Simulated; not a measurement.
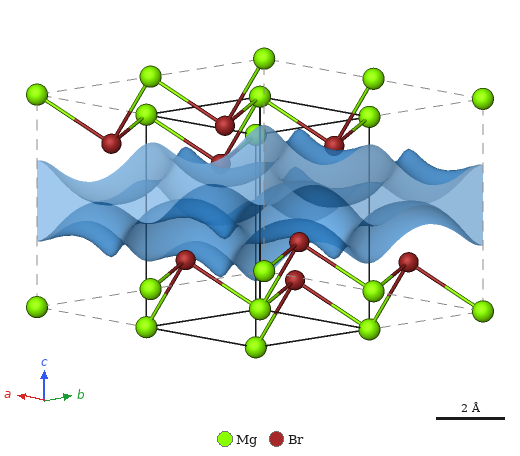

Crystal voids of MgBr$_{2}$ (P-3m1): the blue surface encloses the regions where the procrystal electron density, the sum of the densities of spherically averaged neutral Hartree-Fock atoms, is below 0.005 e/bohr³ (2×2×1 cells, view from a free direction). No self-consistent density enters. Pale faces close the region where the drawn box cuts it. The usual level for crystal voids is 0.002 e/bohr³; a higher level takes in more of the interstitial space.

Source of the atomic positions: the geometry relaxed with DFT PBEsol, scalar-relativistic, plane waves, PAW.

```xyz
3
Lattice="3.8193 0.0000 0.0000 -1.9096 3.3076 0.0000 0.0000 0.0000 6.5968" Properties=species:S:1:pos:R:3 pbc="T T T"
Mg    0.0000    0.0000    0.0000
Br    0.0000    2.2050    1.5031
Br    1.9096    1.1025    5.0938
```

**What share of the cell is void by this measure?**

The voids take about 20 % of the cell (16 Å³ of 83.3 Å³) and are bounded by about 34 Å² of surface per cell.

**Are the voids connected in the whole crystal?**

Where they connect, they form a two-dimensional network in layers parallel to (001).

**How low does the density fall, and where?**

To about 0.00094 e/bohr³ near 0.00, 0.00, 0.50 (fractional), 2.8 Å from the nearest nucleus.

**At what density do the voids first join through the crystal?**

At about 0.0021 e/bohr³, as a two-dimensional network in layers parallel to (001).

Time and hardware: a run of the PBEsol cell relaxation behind this (3 atoms in its input) took 13 s (wall time) on one thread of Intel Xeon Platinum 8375C (Ice Lake), with a peak memory of 0.4 GiB. Launch command: `dft run input.yaml --threads 1 --pin off --max-ram 3072MiB --backend cpu --events-out ev --progress --plain --runs-dir out`. The host was shared with other jobs. The program was a development build.
